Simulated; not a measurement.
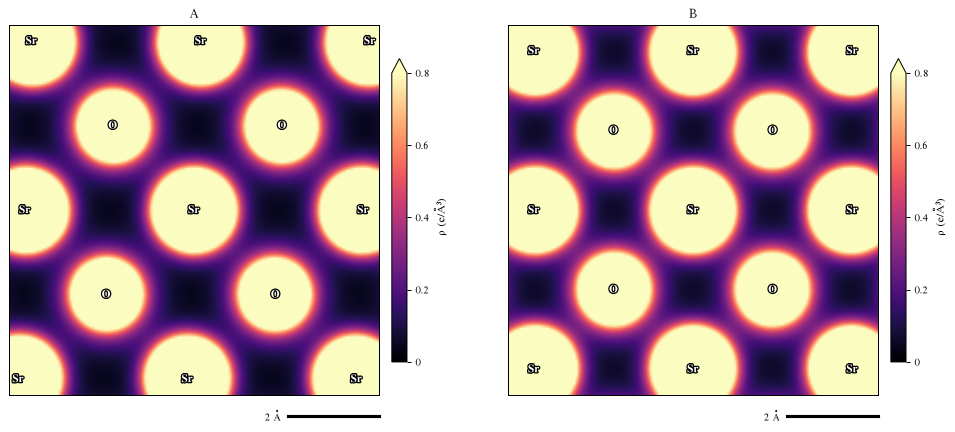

SrO. The valence charge density (pseudo) of two cells that differ in size and shape, on the (101) plane of each (indices in the axes of the calculation cell), at one length scale and on one colour scale: A has 17.6 Å³ an atom and B 15.0.

All numbers below come from DFT r2SCAN, scalar-relativistic, plane waves, PAW.

The density is the valence pseudo-density of a PAW calculation; it isn't the true density close to the nuclei.

### What does the compression do to the bonding and the properties?

From the larger cell to the smaller, the shortest Sr–O contact goes from 2.57 to 2.47 Å, and the density at its midpoint from 0.23 to 0.29 e/Å³; the pressure goes from −2.1 to 17 GPa; the Kohn–Sham gap goes from 3.7 eV to 3.7 eV.

Of two timed runs behind this (r2SCAN single point; inputs of 2 atoms), the shorter took 2.5 s of wall time and the longer 5 s, on one thread of Arm Neoverse V2. The hosts were shared with other jobs. The program was a development build.
